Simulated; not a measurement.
```xyz
9
Lattice="3.0798 0.0000 0.0000 -1.5399 2.6672 0.0000 0.0000 0.0000 17.3912" Properties=species:S:1:pos:R:3 pbc="T T T"
Mo    1.5399    0.8891    5.7970
Mo    0.0000    0.0000    0.0000
Mo    0.0000    1.7781   11.5942
S     1.5399    0.8891    1.6097
S     0.0000    0.0000   13.2039
S     0.0000    1.7781    7.4067
S     1.5399    0.8891    9.9844
S     0.0000    0.0000    4.1873
S     0.0000    1.7781   15.7814
```

Space group R-3m; computed without spin polarisation; PAW files of the earlier set (soft_1).

Theory: DFT PBEsol+D3(BJ), scalar-relativistic, plane waves, PAW.

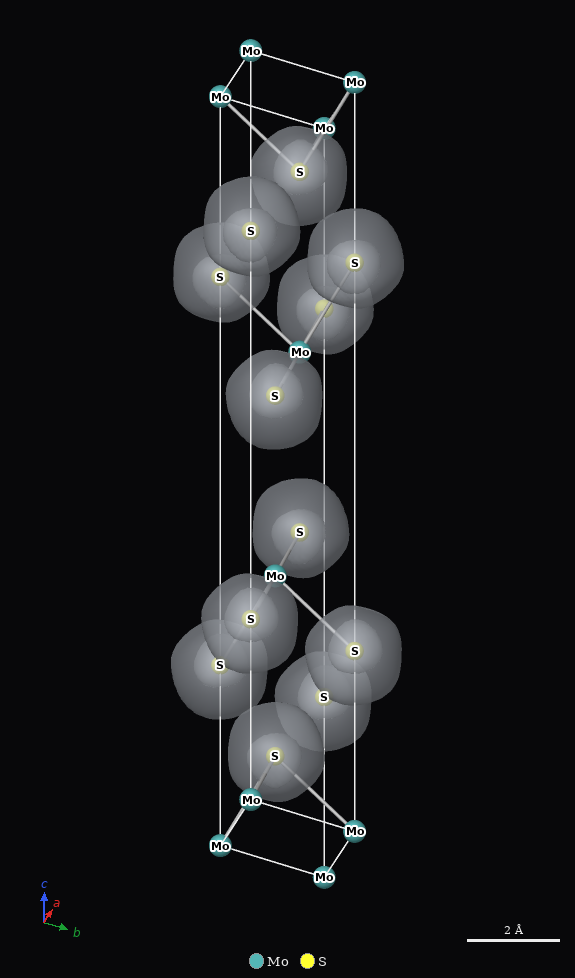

MoS2. Isosurface of the electron localisation function at 0.7 (grey), seen at an oblique angle. Only the valence region is drawn (cores and ρ < 0.01 e/Å³ removed). Sticks mark near contacts.

Describe the localisation domains.

The ELF exceeds this value in six regions wrapped around S (the valence shell of each), counted in one cell of 9 atoms. Regions shared between cells count once. Along the contacts the grid gives the following. Mo–S (2.40 Å): the ELF peaks at about 0.80 in the valence shell of S, 0.8 Å from its nucleus, and is about 0.40 at the midpoint.

Metal or insulator at this level of theory?

It has no gap at the Fermi level in this calculation; for some compounds with open d or f shells that is a failure of the functional, or of the magnetic order tried, and not a property.

Cost: a run of the PBEsol+D3(BJ) single point behind this (9 atoms in its input) needed 7.5 s (wall time) on 4 threads of Arm Neoverse V2, with a peak memory of 0.65 GiB. The command was `dft run input.yaml --threads 4 --pin off --max-ram 8192MiB --backend cpu --events-out ev --progress --plain --runs-dir out`. The host was shared, and the program was a development build.
